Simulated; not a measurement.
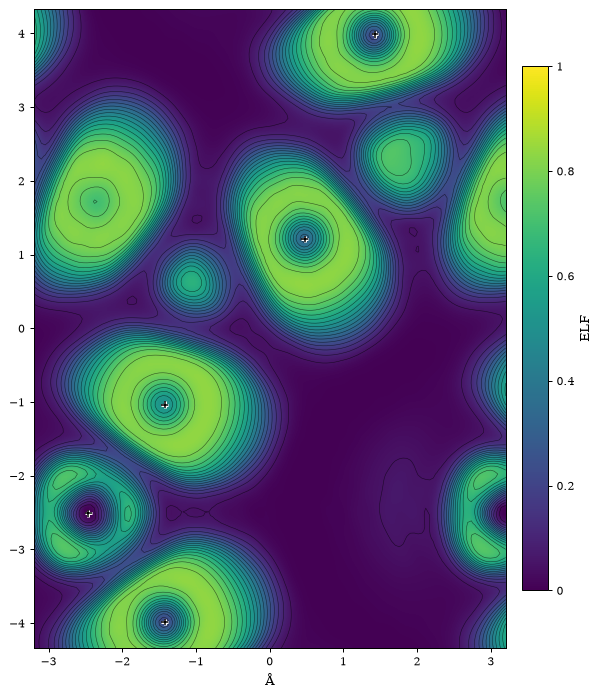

The electron localisation function on a plane through atoms (crosses mark nuclei in the plane).

All numbers below come from an electronic-structure code, DFT PBEsol, scalar-relativistic, plane waves, PAW.

Candidates:
A. TiO$_{2}$, a = 5.70 Å, b = 5.70 Å, c = 6.26 Å, α = 90.00°, β = 90.00°, γ = 120.00°. Space group P3₁21; computed without spin polarisation.
B. AlCu$_{3}$ (interface cell), a = 3.63 Å, b = 5.14 Å, c = 20.53 Å, α = 90.00°, β = 90.00°, γ = 90.00°. Computed without spin polarisation.

Which candidate gave the map?

Candidate A: TiO$_{2}$ on the (101) plane of the conventional cell, which holds Ti and O. Ti–O (1.81 Å): the ELF peaks at about 0.80 in the valence shell of O, 0.6 Å from its nucleus, and is about 0.25 at the midpoint; no shared electron pair shows on this line.

Run times: of two timed runs behind this (PBEsol cell relaxation; inputs of 9 to 32 atoms), the shorter needed 3.2 min of wall time and the longer 21 min, on 2 to 4 threads of Arm Neoverse V1 or Arm Neoverse V2. The hosts were shared, and the program was a development build.
